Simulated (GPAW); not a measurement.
# NbH2 (Fm-3m) in GPAW: optical spectrum with BLYP

Aim: the optical spectrum of NbH2 with BLYP.

Everything below comes from runs of GPAW 26.7.0. Logs are shortened: lines on timing, memory, paths and dates and some standing lists are left out, and cuts for length are marked. The log counts tension as positive stress, the text compression.

## (1) The structure

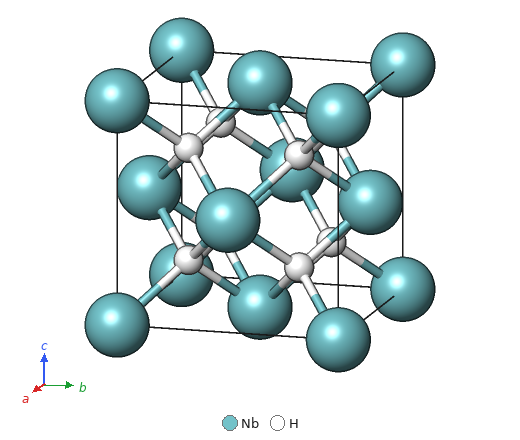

The structure, seen slightly off an axis (niobium teal, hydrogen white).

## (2) Optical spectrum, BLYP

Contents of run.py:

```python
from ase import Atoms
from ase.dft.bandgap import bandgap
from ase.io import write
from gpaw import GPAW, PW, setup_paths
from gpaw.response.df import DielectricFunction

setup_paths.insert(0, '.')

atoms = Atoms(['Nb', 'H', 'H'],
              cell=[[0.0, 2.2815, 2.2815],
                    [2.2815, 0.0, 2.2815],
                    [2.2815, 2.2815, 0.0]],
              scaled_positions=[[0.0, 0.0, 0.0],
                                [0.75, 0.75, 0.75],
                                [0.25, 0.25, 0.25]],
              pbc=True)

calc = GPAW(mode=PW(450),
            xc='BLYP',
            kpts={'size': (8, 8, 8), 'gamma': True},
            occupations={'name': 'fermi-dirac', 'width': 0.05},
            nbands=18,
            convergence={'density': 1e-06},
            eigensolver={'name': 'davidson', 'niter': 2},
            maxiter=150,
            txt='gpaw.txt')
atoms.calc = calc
energy = atoms.get_potential_energy()
calc.write('gs.gpw')
write('result.traj', atoms)
print(f'Energy: {energy:.6f} eV')
print('Fermi level:', round(calc.get_fermi_level(), 4), 'eV')
print(f'Gap: {bandgap(calc)[0]:.4f} eV, direct: {bandgap(calc, direct=True)[0]:.4f} eV')

dense = calc.fixed_density(kpts={'size': (25, 25, 25), 'gamma': True},
                           nbands=38, convergence={'bands': 32},
                           update_fermi_level=True, txt='dense.txt')
dense.write('dense.gpw', mode='all')

df = DielectricFunction('dense.gpw', frequencies={'type': 'nonlinear', 'domega0': 0.05, 'omega2': 10},
                        eta=0.15, ecut=50, nbands=32, rate='eta', txt='df.txt')
for direction in ['x']:
    df.get_dielectric_function(xc='RPA', direction=direction, filename=f'df_{direction}.csv')
```

Potentials or basis: PAW data sets generated in the run's folder for this functional, pw.

Command:

```bash
$ gpaw-setup -f BLYP H Nb
$ OMP_NUM_THREADS=1 python run.py
```

gpaw.txt:

```text
__  _  _
 | _ |_)|_||  |
 |__||  | ||/\| - 26.7.0

Input parameters:
  mode=PW(ecut=450.00000000000006),
  convergence={'density': 1e-06},
  eigensolver=Davidson(niter=2),
  kpts=MonkhorstPack(size=(8, 8, 8), gamma=True),
  maxiter=150,
  nbands=18,
  occupations=Occupations(name='fermi-dirac', width=0.05),
  xc=XC(name='BLYP')

Diagonalizing LCAO Hamiltonian
Converting LCAO to pw mode

                  H

           H

       Nb

Atoms  # Å, Bohr magnetons
|   | symbol |        x |        y |        z |    initial magnetic moments |
|---|--------|----------|----------|----------|-----------------------------|
| 0 |     Nb | 0.000000 | 0.000000 | 0.000000 | ( 0.0000,  0.0000,  0.0000) |
| 1 |      H | 3.422250 | 3.422250 | 3.422250 | ( 0.0000,  0.0000,  0.0000) |
| 2 |      H | 1.140750 | 1.140750 | 1.140750 | ( 0.0000,  0.0000,  0.0000) |

Unit cell  # Å
| periodic |        x |        y |        z |  lengths |    angles |
|----------|----------|----------|----------|----------|-----------|
|      yes | 0.000000 | 2.281500 | 2.281500 | 3.226528 | 60.000000 |
|      yes | 2.281500 | 0.000000 | 2.281500 | 3.226528 | 60.000000 |
|      yes | 2.281500 | 2.281500 | 0.000000 | 3.226528 | 60.000000 |

Number of symmetries: 48
Symmetry operations  # r_c * U_cc + t_c -> r_c
|    | kind |            matrix            |
|----|------|------------------------------|
|  0 |  σ   |  1, 0, 0,  1, 0,-1,  1,-1, 0 |
|  1 |  C2  |  1, 0, 0,  1,-1, 0,  1, 0,-1 |
|  2 |  E   |  1, 0, 0,  0, 1, 0,  0, 0, 1 |
|  3 |  σ   |  1, 0, 0,  0, 0, 1,  0, 1, 0 |
|  4 |  C4  |  1, 0,-1,  1, 0, 0,  1,-1, 0 |
|  5 |  S6  |  1, 0,-1,  1,-1, 0,  1, 0, 0 |
|  6 |  σ   |  1, 0,-1,  0, 1,-1,  0, 0,-1 |
|  7 |  C3  |  1, 0,-1,  0, 0,-1,  0, 1,-1 |
|  8 |  S6  |  1,-1, 0,  1, 0, 0,  1, 0,-1 |
|  9 |  C4  |  1,-1, 0,  1, 0,-1,  1, 0, 0 |
| 10 |  C3  |  1,-1, 0,  0,-1, 1,  0,-1, 0 |
| 11 |  σ   |  1,-1, 0,  0,-1, 0,  0,-1, 1 |
| 12 |  σ   |  0, 1, 0,  1, 0, 0,  0, 0, 1 |
| 13 |  C4  |  0, 1, 0,  0, 1,-1, -1, 1, 0 |
| 14 |  C3  |  0, 1, 0,  0, 0, 1,  1, 0, 0 |
| 15 |  S6  |  0, 1, 0, -1, 1, 0,  0, 1,-1 |
| 16 |  C2  |  0, 1,-1,  1, 0,-1,  0, 0,-1 |
| 17 |  σ   |  0, 1,-1,  0, 1, 0, -1, 1, 0 |
| 18 |  S4  |  0, 1,-1,  0, 0,-1,  1, 0,-1 |
| 19 |  C4  |  0, 1,-1, -1, 1, 0,  0, 1, 0 |
| 20 |  C3  |  0, 0, 1,  1, 0, 0,  0, 1, 0 |
| 21 |  σ   |  0, 0, 1,  0, 1, 0,  1, 0, 0 |
| 22 |  S6  |  0, 0, 1,  0,-1, 1, -1, 0, 1 |
| 23 |  C4  |  0, 0, 1, -1, 0, 1,  0,-1, 1 |
| 24 |  S4  |  0, 0,-1,  1, 0,-1,  0, 1,-1 |
| 25 |  C3  |  0, 0,-1,  0, 1,-1,  1, 0,-1 |
| 26 |  C2  |  0, 0,-1,  0,-1, 0, -1, 0, 0 |
| 27 |  S6  |  0, 0,-1, -1, 0, 0,  0,-1, 0 |
| 28 |  S4  |  0,-1, 1,  1,-1, 0,  0,-1, 0 |
| 29 |  C4  |  0,-1, 1,  0, 0, 1, -1, 0, 1 |
| 30 |  C2  |  0,-1, 1,  0,-1, 0,  1,-1, 0 |
| 31 |  σ   |  0,-1, 1, -1, 0, 1,  0, 0, 1 |
| 32 |  C3  |  0,-1, 0,  1,-1, 0,  0,-1, 1 |
| 33 |  S6  |  0,-1, 0,  0, 0,-1, -1, 0, 0 |
| 34 |  S4  |  0,-1, 0,  0,-1, 1,  1,-1, 0 |
| 35 |  C2  |  0,-1, 0, -1, 0, 0,  0, 0,-1 |
| 36 |  C2  | -1, 1, 0,  0, 1, 0,  0, 1,-1 |
| 37 |  S6  | -1, 1, 0,  0, 1,-1,  0, 1, 0 |
| 38 |  S4  | -1, 1, 0, -1, 0, 1, -1, 0, 0 |
| 39 |  C3  | -1, 1, 0, -1, 0, 0, -1, 0, 1 |
| 40 |  S6  | -1, 0, 1,  0, 0, 1,  0,-1, 1 |
| 41 |  C2  | -1, 0, 1,  0,-1, 1,  0, 0, 1 |
| 42 |  C3  | -1, 0, 1, -1, 1, 0, -1, 0, 0 |
| 43 |  S4  | -1, 0, 1, -1, 0, 0, -1, 1, 0 |
| 44 |  C2  | -1, 0, 0,  0, 0,-1,  0,-1, 0 |
| 45 |  i   | -1, 0, 0,  0,-1, 0,  0, 0,-1 |
| 46 |  σ   | -1, 0, 0, -1, 1, 0, -1, 0, 1 |
| 47 |  C2  | -1, 0, 0, -1, 0, 1, -1, 1, 0 |

BZ-sampling:
  Number of BZ points: 512
  Number of IBZ points: 29

  Monkhorst-Pack size: [8, 8, 8]
  Monkhorst-Pack shift: [0.0625, 0.0625, 0.0625]

K-points  # in reciprocal-cell coordinates
|     |                                coordinates |     weight |
|-----|--------------------------------------------|------------|
|   0 | (  0.00000000,   0.00000000,   0.00000000) | 0.00195312 |
|   1 | (  0.12500000,   0.12500000,   0.00000000) | 0.01171875 |
|   2 | (  0.12500000,   0.12500000,   0.12500000) | 0.01562500 |
|   3 | (  0.25000000,   0.12500000,   0.12500000) | 0.02343750 |
|   4 | (  0.25000000,   0.25000000,   0.00000000) | 0.01171875 |
|   5 | (  0.25000000,   0.25000000,   0.12500000) | 0.04687500 |
|   6 | (  0.25000000,   0.25000000,   0.25000000) | 0.01562500 |
|   7 | (  0.37500000,   0.25000000,  -0.37500000) | 0.04687500 |
|   8 | (  0.37500000,   0.25000000,   0.12500000) | 0.04687500 |
|   9 | (  0.37500000,   0.25000000,   0.25000000) | 0.04687500 |
| ... |                                            |            |
|  28 | (  0.50000000,   0.50000000,   0.50000000) | 0.00781250 |

Plane wave coefficients: 531
Cutoff: 450.00000000000006 eV

Spin-components: 1 (collinear spins)
Bands:           18
Projectors:      12
Spin-degeneracy: 2
Datatype:        complex128

Density:
  Valence electrons: 15.0
  Components: 1
  Grid points: [16 16 16]
  Charge: 0.0  # |e|

Potential:
  Grid points: [16 16 16]

species:
  Nb:
    name:    Niobium
    Z:       41.0
    valence: 13
    core:    28
    charge:  0.0  # [|e|]
    compensation charges:
      type: gauss
      rc: 0.40  # [Å]
      lmax: 2
    cutoffs:
      filter: 2.35  # [Å]
      core: 1.51  # [Å]
    projectors
    | kind |    occ | energy [eV] | rcut [Å] |
    |------|--------|-------------|----------|
    |   4s |  2.000 |     -58.244 |    1.323 |
    |   5s |  1.000 |      -3.926 |    1.323 |
    |   4p |  6.000 |     -34.375 |    1.323 |
    |   5p |  0.000 |      -1.062 |    1.323 |
    |   4d |  4.000 |      -2.919 |    1.244 |
    |    d |        |      24.292 |    1.244 |

    Using partial waves for Nb as LCAO basis

  H:
    name:    Hydrogen
    Z:       1.0
    valence: 1
    core:    0
    charge:  0.0  # [|e|]
    compensation charges:
      type: gauss
      rc: 0.15  # [Å]
      lmax: 2
    cutoffs:
      filter: 0.85  # [Å]
      core: 0.53  # [Å]
    projectors
    | kind |    occ | energy [eV] | rcut [Å] |
    |------|--------|-------------|----------|
    |   1s |  1.000 |      -6.535 |    0.476 |
    |    s |        |      20.676 |    0.476 |
    |    p |        |       0.000 |    0.476 |

    Using partial waves for H as LCAO basis

Reference energy: -103945.522861  # eV

eigensolver:
  Davidson
  Converge bands: occupied
  niter=2

density mixing:
  MSR1-Mixer
  Pratt-step length: 0.05
  Maximum mixing coefficient: 0.75
  Old densities: 10
  SVD Regularization: 0.005
  Good broyden scale: 1.0
  Trust region scale: 1.0
  Backstep threshold: 4.0
  History deletion threshold: 6.0
  Fourier metric: weight=20.0, sigma=0.015

occupation numbers:
  Fermi-Dirac:
    width: 0.0500  # eV

poisson solver:
  ecut: 3600.0000000000005  # eV

xc functional:
  name: BLYP with 2 nearest neighbor stencil

convergence criteria:
- Maximum integral of absolute [dens]ity change: 1e-06 electrons / valence electron
- Maximum [total energy] change in last 3 cyles: 0.0005 eV / valence electron
- Maximum integral of absolute [eigenst]ate change: 4e-08 eV^2 / valence electron
maximum number of iterations: 150

SCF iterations
|iter     | |      energy | eigst |  dens |
|---------|-|-------------|-------|-------|
|iter:   1| |  -17.675992 | +0.20 |       |
|iter:   2| |  -17.409745 | -1.89 | -0.94 |
|iter:   3| |  -16.168822 | -1.22 | -0.98 |
|iter:   4| |  -16.151255 | -3.31 | -1.69 |
|iter:   5| |  -16.149029 | -3.56 | -1.97 |
|iter:   6| |  -16.149086c| -5.23 | -2.88 |
|iter:   7| |  -16.149109c| -5.69 | -3.24 |
|iter:   8| |  -16.149110c| -7.25 | -4.16 |
|iter:   9| |  -16.149110c| -8.20c| -4.74 |
|iter:  10| |  -16.149110c|-10.05c| -5.67 |
|iter:  11| |  -16.149110c|-11.18c| -6.15c|

Converged in 11 steps
Energy contributions relative to reference atoms: (reference = -103945.522861)

Energy contributions:
  Kinetic:          10.052134
  Coulomb:         -14.605012
  Zero:             -0.076882
  External:          0.000000
  Xc:              -11.512896
  Entropy:          -0.012908
  Spinorbit:         0.000000
  ----------------------------
  Free energy:     -16.155563
  Extrapolated:    -16.149110

dipole moment: (-16.637448, -16.637448, -16.637448)  # |e|*Ang

Fermi level: 10.726
Eigenvalues  # (at kpt = [0.000, 0.000, 0.000])
| band index |      eig [eV] | occ [0-2] |
|------------|---------------|-----------|
|          0 |       -44.871 |     2.000 |
|          1 |       -20.675 |     2.000 |
|          2 |       -20.675 |     2.000 |
|          3 |       -20.675 |     2.000 |
|          4 |         0.014 |     2.000 |
|          5 |         9.102 |     2.000 |
[... 10 lines left out ...]
|         16 |        32.789 |     0.000 |
|         17 |        32.789 |     0.000 |

No gap
No difference between direct/indirect transitions
# Writing to gs.gpw (mode='')
```

Run time: 2.2 min. Hardware: 1 thread of Arm Neoverse V2, shared host; peak memory 0.46 GiB.

Results:

- Free energy: -16.1556 eV
- Band gap on the k mesh: none (metal or under the smearing width)

Dielectric function (mean over the directions given):
```csv
energy (eV),real part,imaginary part
0.25,-135.40,335.03
0.88,-19.72,28.68
1.54,-2.62,17.95
2.18,2.17,16.33
2.79,-0.87,13.17
3.43,-2.27,10.85
4.16,-1.06,6.39
4.79,0.45,4.90
5.38,1.99,4.22
6.07,3.69,5.56
6.63,1.52,7.48
7.29,2.06,6.15
8.07,0.30,8.54
8.71,-2.64,6.01
9.27,-2.38,4.19
9.96,-1.32,3.05
10.57,-0.25,2.85
11.20,-0.25,4.88
11.96,-2.25,2.72
12.53,-1.61,1.97
13.24,-0.80,1.63
13.85,-0.69,2.29
14.48,-1.27,1.71
15.13,-0.89,1.36
15.94,-0.81,1.23
16.64,-0.61,1.10
17.36,-0.56,0.77
18.12,-0.33,0.71
18.90,-0.26,0.72
19.87,-0.26,0.50
```

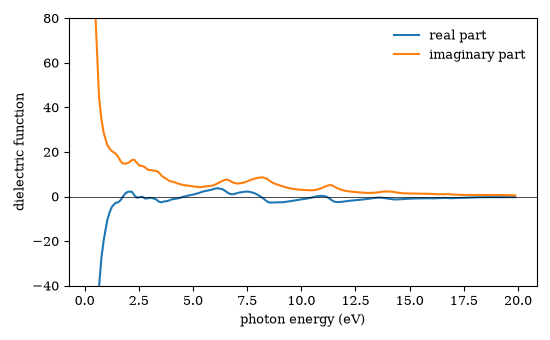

The dielectric function.

Caveat: the intraband term hangs on this k mesh; the long-wavelength limit can be off by several per cent where d states take part; independent-particle spectra lack excitons.
